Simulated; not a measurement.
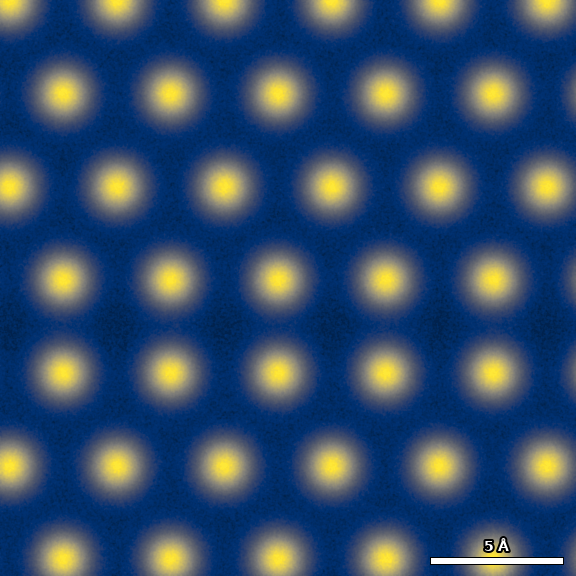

Z-contrast image of Sr (P6/mmm, No. 191) along [001]. Simulated incoherent Z contrast: every atom adds Z^1.7 spread by a probe of 1.30 Å full width; channelling and multiple scattering are left out. The probe carries 25 % of its weight in a tail 2.5 times as wide. The display is stretched by a gamma of 0.65; percentages refer to the linear signal. Shot noise was added.

One planar defect was built into the perfect crystal by geometry alone, without relaxation. Host structure: the geometry relaxed with DFT r2SCAN, scalar-relativistic, plane waves, PAW.

> Find the planar defect and say what kind it is.

A planar fault (a stacking fault) runs horizontally about 12 Å below the top edge. The part above it is shifted along the boundary by 1/2 of the 4.11 Å repeat of the rows (2.1 Å to the right, the same as to the left); both parts keep the same orientation.

The r2SCAN cell relaxation behind this (3 atoms in its input) needed 4.5 min on one thread (processor not recorded). The program was a development build.
